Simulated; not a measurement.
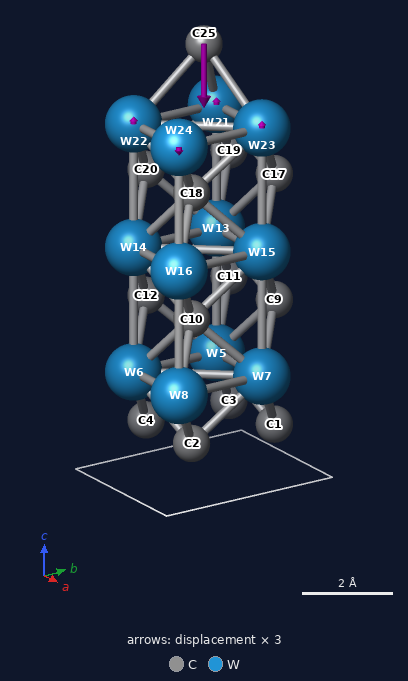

A constrained relaxation of a slab of composition W12C13 (cut from the P-6m2 phase). The starting structure is drawn; purple arrows show the displacements, magnified 3 times.

A ball-and-stick model of the cell of the calculation, outlined in the plane, without the vacuum (origin shifted), seen slightly off an axis.

Case: C put at a hollow W-W-W site. The slab is the (0 0 1) face of WC with C on it. 12 atoms are held fixed.

All numbers below come from DFT PBE+D3(BJ), scalar-relativistic, plane waves, PAW. Settings: plane-wave cutoff 420 eV; k-point mesh 6 × 6 × 1; occupations gaussian; smearing width 0.1 eV; no spin polarisation; dipole correction; atoms relaxed in a fixed cell; force threshold 0.03 eV/Å; at most 70 steps.

Question: Atoms of which element are displaced furthest, and by how much?

Answer: Carbon: up to 0.49 Å, against 0.06 Å for tungsten.

Question: What did the optimiser do to the structure, and how much energy did it gain?

Answer: After 5 geometry steps the energy has fallen by 1.762 eV per cell of the calculation. Largest force component left free by the constraints: 4.6 eV/Å at the start, 0.023 eV/Å at the end. The largest move is that of C25, 0.49 Å along the normal (−c). By element the largest moves are C 0.49 Å, W 0.06 Å. The lattice vectors keep their values. Near-neighbour distances that change, for instance: W21–C25 2.387 → 2.037 Å, C19–W21 2.159 → 2.215 Å, W13–W21 2.810 → 2.862 Å, W16–W24 2.810 → 2.761 Å. Bond angles that change, for instance: W21–C25–W22 74.9° → 90.9°, W21–C19–W22 84.5° → 81.8°. The run took 2.7 min on 4 threads of Arm Neoverse V2, with other jobs on the host, peak memory 2.3 GiB.

Limits of the set-up: the periodic images lie only 5.8 Å apart, so the values are limited by the cell's size.
